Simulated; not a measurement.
# Geometry relaxation, with input and output: AlN (part 4 of 4)

AlN (10 atoms in the cell); DFT PBE, scalar-relativistic, plane waves, PAW, spin-polarised; cutoff 420 eV, 1×1×1 k-mesh, Gaussian smearing of 0.05 eV, collinear spins. The structure derives from an entry of the Crystallography Open Database. It belongs to a series of runs on one base structure; here: cluster of 10 atoms cut as a sphere about point 0.22 0.01 0.23, atoms shaken.

Geometry of the input (Å; fractional positions):
```
11.6000  0.0000  0.0000
0.0000  12.4000  0.0000
0.0000  0.0000  12.2000
Al 0.3619  0.4257  0.4222
Al 0.6419  0.4298  0.4231
Al 0.4958  0.6495  0.4182
Al 0.5059  0.3533  0.6307
Al 0.3687  0.5745  0.6241
N  0.3643  0.4297  0.5735
N  0.6310  0.4328  0.5743
N  0.5018  0.6480  0.5840
N  0.5009  0.3492  0.3671
N  0.3611  0.5706  0.3745
```

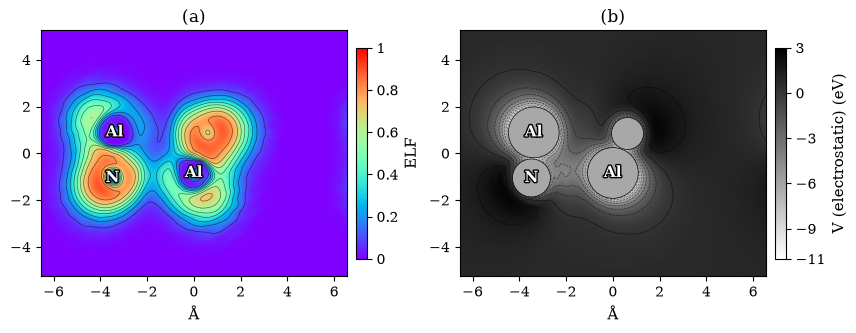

(a) electron localisation function; (b) electrostatic potential (local pseudopotential plus Hartree) felt by an electron on the (100) plane of the calculation cell, a cut from vacuum to vacuum. Grey discs, where drawn, cover atomic cores. The plotted fields are those of the smooth pseudo-waves, so they aren't physical inside the PAW spheres.

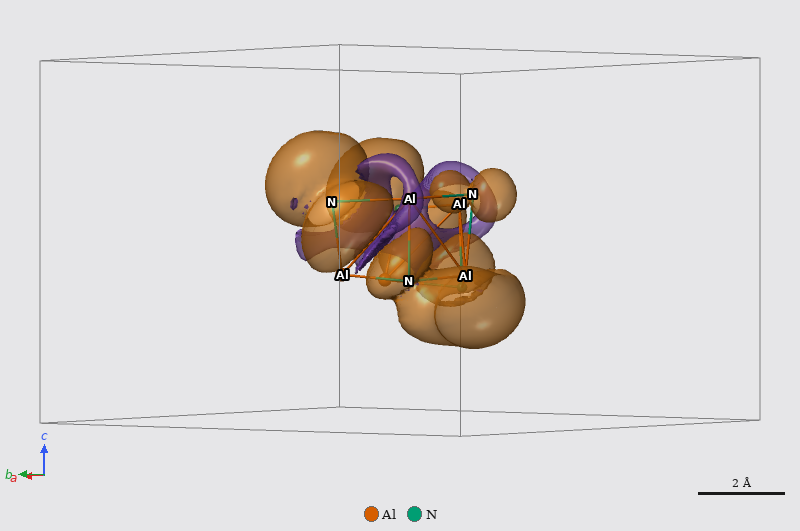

Isosurfaces of the spin density at +0.005 (orange) and −0.005 e/Å³ (purple), seen at an oblique angle. Sticks mark near contacts. The cell of the calculation (10 atoms) carries 2.0 μB net.

Results in brief

- outcome: converged
- electrons treated: 40
- free energy: −4600.9233 eV
- Fermi energy: −4.324 eV
- gap on the k-point mesh: 0.55 eV
- net moment of the cell: 2.00 μB
- integrated absolute moment: 2.28 μB
- final volume: 1754.85 Å³
- largest force (length of the vector) at the end: 0.017 eV/Å
- hardware: 4 threads of Intel Xeon @ 2.50GHz (Skylake/Cascade Lake), 192 GiB of memory available, shared host
- wall time: 3.9 min (CPU time 14 min)
- peak memory: 1.4 GiB

Remarks

Warnings of the run: the exchange-correlation potential is rough where the density is thin.
